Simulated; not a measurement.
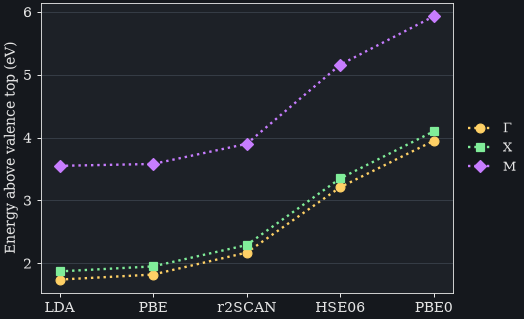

Lowest conduction level at each named k point, counted from the valence-band top at R, by several methods on one cell of cubic perovskite-type BaTiO3, space group Pm-3m, 5 atoms in the cell, relaxed with r2SCAN; cubic a = 3.994 Å. All runs are without spin-orbit coupling and carry no moments.

### Does HSE06 shift these levels rigidly from PBE?

The shifts are +1.39 eV at Γ, +1.40 eV at X and +1.58 eV at M, and at points that aren't plotted +1.69 eV (R): over the named points that both runs hold, a spread of 0.30 eV on a mean of 1.52 eV, so one shift describes them only roughly.

### How do the methods rank at Γ?

From low to high: LDA 1.74, PBE 1.82, r2SCAN 2.17, HSE06 3.21, PBE0 3.95 eV.

### Do the methods agree on which of these conduction levels is lowest?

Yes: all put it at Γ.

```
method  program  Γ (eV)  X (eV)  M (eV)
   LDA  unnamed    1.74    1.87    3.55
   PBE  unnamed    1.82    1.95    3.58
r2SCAN  unnamed    2.17    2.29    3.90
 HSE06  unnamed    3.21    3.35    5.16
  PBE0  unnamed    3.95    4.10    5.93
```

Settings. LDA: built-in PAW set, 6×6×6 k mesh, 420 eV cutoff, fixed occupations. PBE: built-in PAW set, 6×6×6 k mesh, 420 eV cutoff, Fermi-Dirac smearing of 0.02 eV. r2SCAN: built-in PAW set, 6×6×6 k mesh, 500 eV cutoff, fixed occupations. HSE06: built-in PAW set, 4×4×4 k mesh, 420 eV cutoff, fixed occupations. PBE0: built-in PAW set, 4×4×4 k mesh, 420 eV cutoff, fixed occupations.

These are five of the 7 methods that were run on this cell. BaTiO3 is cubic only at high temperature; at room temperature it is distorted. LDA, r2SCAN, HSE06 and PBE0: the PAW data sets were made with another functional. LDA, GGA and most meta-GGA functionals understate gaps.

Wall times with 5 atoms in the input: LDA single point, 1.7 s on 2 threads; PBE band structure, 2.4 s on 2 threads; r2SCAN single point, 3.6 s on 2 threads; PBE0 single point, 22 s on one NVIDIA H100 GPU, with 2 threads; HSE06 single point, 2 min on one NVIDIA H100 GPU, with 2 threads. They ran on 2 threads of AMD EPYC 7R13 (Zen 3), plus one NVIDIA H100 GPU for 2 of the runs. This isn't a like-for-like benchmark. The hosts were shared with other jobs. The program was a development build.
